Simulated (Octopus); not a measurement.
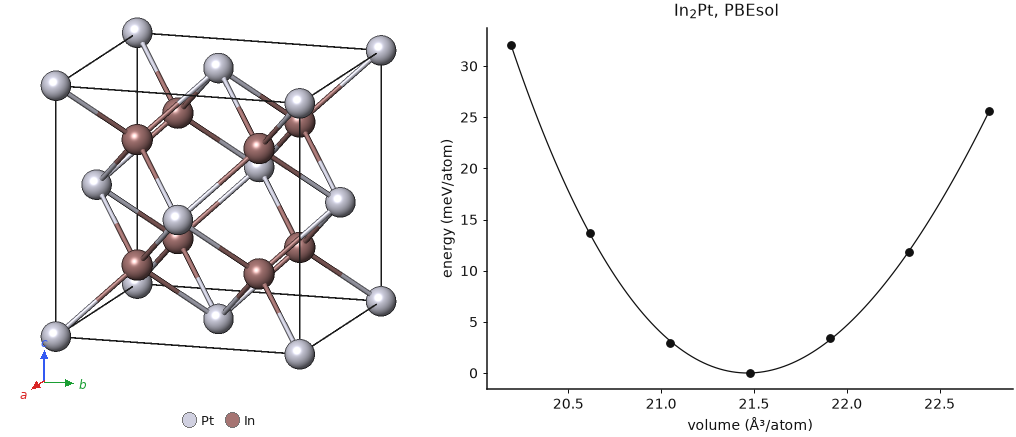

The picture above shows the energy against volume for In₂Pt, space group Fm-3m (No. 225). The conventional cell is drawn beside the plot.

Cell as given: a = 4.500 Å, b = 4.500 Å, c = 4.500 Å, α = 60.00°, β = 60.00°, γ = 60.00°; 3 atoms.

Computed with Octopus 16.4: DFT on a real-space grid with pseudopotentials, no spin polarisation; energies at scaled volumes of the given cell, shape and fractions fixed, counted from the fit's minimum, third-order Birch-Murnaghan fit. Level: PBEsol.

- k mesh: 7×7×7
- occupations: Fermi–Dirac
- smearing width: 0.05 eV
- potentials: pseudodojo_pbesol
- program settings: grid points 34,34,34

Question: Give the fitted equation-of-state parameters.

Answer: A third-order Birch–Murnaghan fit gives V0 = 21.47 Å³/atom, B0 = 118 GPa and B′ = 5.7.

Limits of the calculation: spin-orbit coupling left out, heavy elements.

Run times: 8 timed runs behind this (PBEsol equation of state; inputs of 3 atoms) took 5.4 to 42 min of wall time each (median 6 min), on one thread of Intel Xeon 6975P-C (Granite Rapids). The hosts were shared with other jobs, which can slow a run.
